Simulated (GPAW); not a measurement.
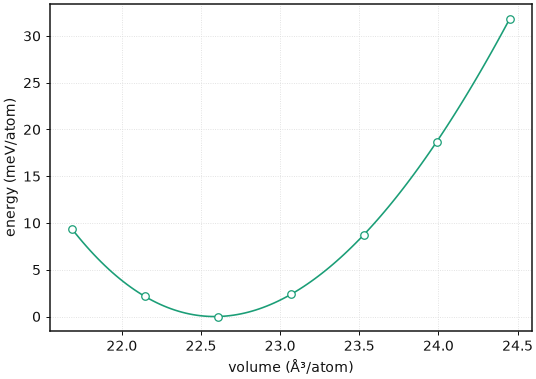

The figure shows the energy against volume for GeS₂, space group P4_2/nmc (No. 137).

Structure:
```xyz
6
Lattice="3.4873 0.0000 0.0000 0.0000 3.4873 0.0000 0.0000 0.0000 11.3804" Properties=species:S:1:pos:R:3 pbc="T T T"
Ge    1.7437    1.7437    0.0000
Ge    0.0000    0.0000    5.6902
S     1.7437    0.0000    1.4050
S     1.7437    0.0000    7.0952
S     0.0000    1.7437    4.2852
S     0.0000    1.7437    9.9754
```

How it was computed, with GPAW 26.7.0: PAW DFT in plane waves, on a grid or in atomic orbitals, no spin polarisation; energies at scaled volumes of the given cell, shape and fractions fixed, counted from the fit's minimum, third-order Birch-Murnaghan fit. Level: LDA.

```tsv
setting	value
k mesh	6×6×2
occupations	Fermi–Dirac
smearing width	0.05 eV
potentials	GPAW PAW data sets (gpaw data 1.2.1)
wave cutoff	600 eV
program settings	basis pw
```

This calculation gives: equilibrium volume 22.59 Å³/atom and bulk modulus 77.1 GPa.

Now the level changes from LDA to PBE. The second calculation uses k mesh 8×8×3. Predict the effect.

The equilibrium volume rises from 22.59 to 24.00 Å³/atom (+6.2 %) and the bulk modulus falls from 77.1 to 65.3 GPa (−15 %). As usual, the local density approximation binds more tightly than this gradient-corrected functional.

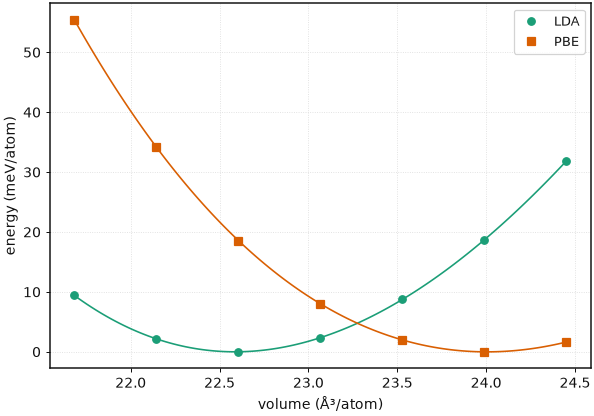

The two results together.

For both, limits of the calculation: the atomic fractions, and in a volume scan the shape, are frozen while scaling, which makes layered, chain and framework solids too stiff.

V0 and the bulk modulus come from third-order Birch–Murnaghan fits.

Wall times with 6 atoms in the input: LDA equation of state, 5.7 min on one thread of Intel Xeon Platinum 8375C (Ice Lake); PBE equation of state, 8.1 min on one thread of Intel Xeon Platinum 8259CL (Skylake/Cascade Lake). The times give a sense of scale, and aren't a controlled comparison. The hosts were shared with other jobs.
